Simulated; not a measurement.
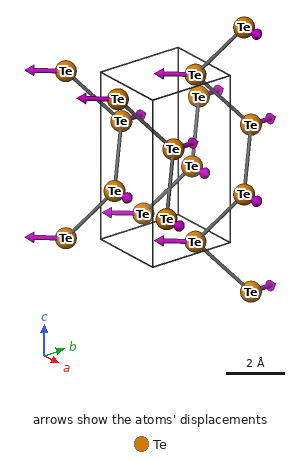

One vibrational mode of solid Te at the zone centre. Displacements are drawn as purple arrows; their common scale and sign are arbitrary. A ball-and-stick model of the cell of the calculation, seen slightly off an axis.

Level of theory: DFT PBE, scalar-relativistic, plane waves, PAW. (plane-wave cutoff 420 eV; k-point mesh 12 × 12 × 6; occupations gaussian; smearing width 0.01 eV; no spin polarisation)

Frequencies are those without the non-analytic (LO–TO) term.

**Give the symmetry, activity and frequency of this mode.**

This is the A₁ mode at 108 cm⁻¹, optical level 3 of 4, counted from below, Raman-active by symmetry. Atoms of one kind move against one another, with no net shift of their sublattice.

Cost: the PBE phonon run behind this took 4 min (wall time) on one thread of Intel Xeon Platinum 8375C (Ice Lake), with a peak memory of 2.1 GiB. The host was shared with other jobs. The program was a development build.
